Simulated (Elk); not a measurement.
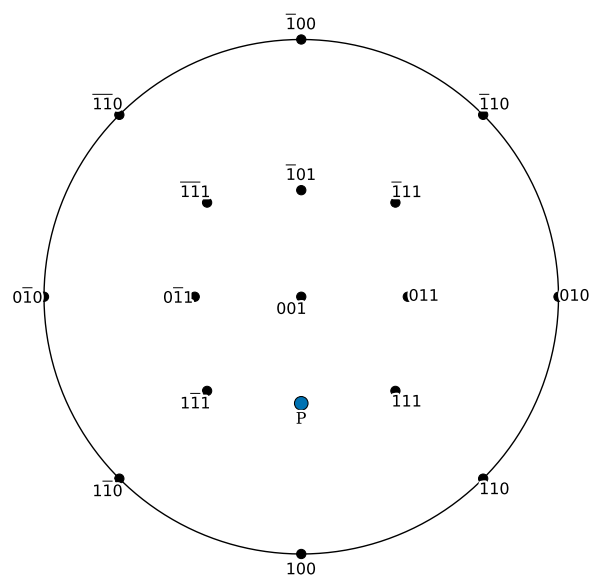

Crystal: CoSi, the input geometry of an electronic-structure calculation (not necessarily at equilibrium). Stereographic projection of plane normals (upper hemisphere) centred on (0 0 1). The drawing is computed from the coordinates (standard cell, symmetry found to 0.002 Å).

a = 2.781 Å, b = 2.781 Å, c = 2.781 Å, α = 90.00°, β = 90.00°, γ = 90.00°.

Index the pole marked P.

Answer. P is (1 0 1), 45.0° from the centre.

What is the angle between the normals of (0 1 0) and (1 −1 1), and what are their d_hkl = 1/|g|?

Answer. 125.3°; d = 2.781 Å and 1.606 Å.

Run time: the calculation behind this (2 atoms in its input) needed 7.3 min of wall time on one thread (processor not recorded). The command was `OMP_NUM_THREADS=1 elk`.
